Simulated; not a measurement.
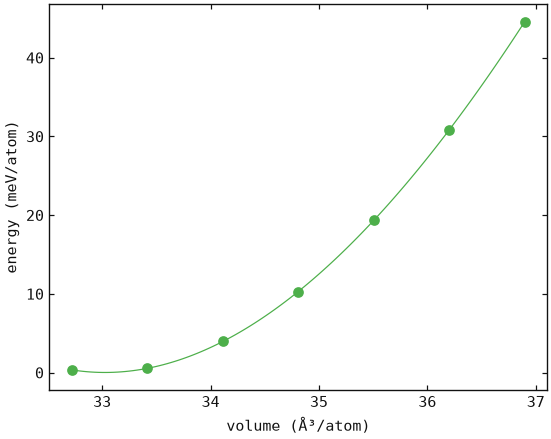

The figure shows the energy against volume for SnS, space group F-43m (No. 216).

Starting cell:
```
CELL_PARAMETERS angstrom
0.00000 3.26514 3.26514
3.26514 0.00000 3.26514
3.26514 3.26514 0.00000
ATOMIC_POSITIONS crystal
Sn 0.00000 0.00000 0.00000
S 0.25000 0.25000 0.25000
```

Computed with an electronic-structure code: all-electron LAPW DFT, no spin polarisation; energies at scaled volumes of the given cell, shape and fractions fixed, counted from the fit's minimum, third-order Birch-Murnaghan fit. Level: PBEsol.

k mesh 7×7×7; occupations Fermi–Dirac; smearing width 0.05 eV; potentials all electron LAPW, scalar relativistic; program settings basis error eV/atom 0.001.

From this curve and the settings, what does the calculation give for the pressure at the same points?

The pressure falls from 0.34 GPa at volume 32.72 Å³/atom to −3.40 GPa at 36.90 Å³/atom, and changes sign near 33.03 Å³/atom.

```csv
volume (Å³/atom),pressure (GPa)
32.72,0.34
33.42,-0.42
34.11,-1.13
34.81,-1.78
35.51,-2.37
36.20,-2.91
36.90,-3.40
```

Cost: the PBEsol equation of state behind this (2 atoms in its input) took 44 s of wall time on one thread of AMD EPYC 7R43 (Zen 3). The host was shared, so the time is rough. The program was a development build.
